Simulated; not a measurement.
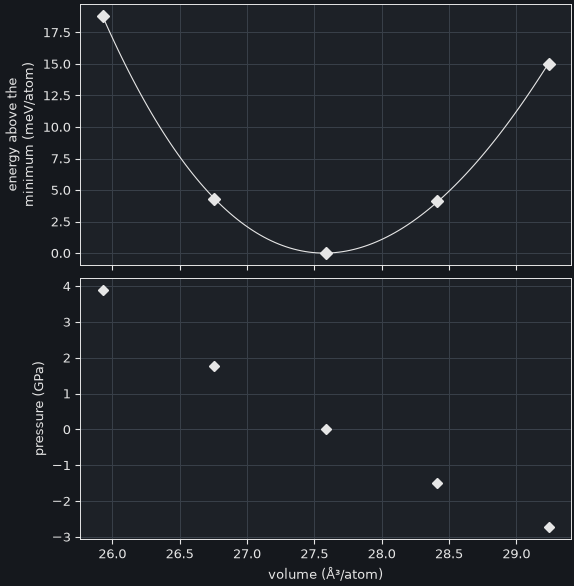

The figure shows the energy above the minimum and pressure against volume for Sn, space group I4_1/amd (No. 141).

Cell as given: a = 4.444 Å, b = 4.444 Å, c = 4.444 Å, α = 97.52°, β = 97.52°, γ = 137.59°; 2 atoms.

Method: third-order Birch-Murnaghan fit to density functional energies at scaled volumes of the given relaxed cell, shape and atoms relaxed at each volume (as far as symmetry leaves them free); energies count from the fitted minimum; plane waves with PAW datasets, Γ-centred k mesh. Level: r2SCAN, no spin polarisation.

wave cutoff 500 eV; k mesh 14×14×14; occupations Gaussian; smearing width 0.1 eV.

What equilibrium volume and bulk modulus follow from the curve?

A third-order Birch–Murnaghan fit gives V0 = 27.57 Å³/atom, B0 = 54 GPa and B′ = 5.1.

How does the pressure vary with volume?

It falls from 3.89 GPa at volume 25.929 Å³/atom to −2.73 GPa at 29.239 Å³/atom, and changes sign near 27.58 Å³/atom.

The computed values:

```tsv
volume (Å³/atom)	energy above the minimum (meV/atom)	pressure (GPa)
25.929	18.8	3.89
26.757	4.3	1.77
27.584	0.0	0.00
28.412	4.1	-1.49
29.239	15.0	-2.73
```

Wall-clock times with 2 atoms in the input, where recorded: r2SCAN fixed-volume relaxation (4 runs), 76 to 99 s each; r2SCAN cell relaxation, 2.6 min. They ran on one thread of Arm Neoverse V1. This isn't a like-for-like benchmark. The hosts were shared, so the times are rough. The program was a development build.
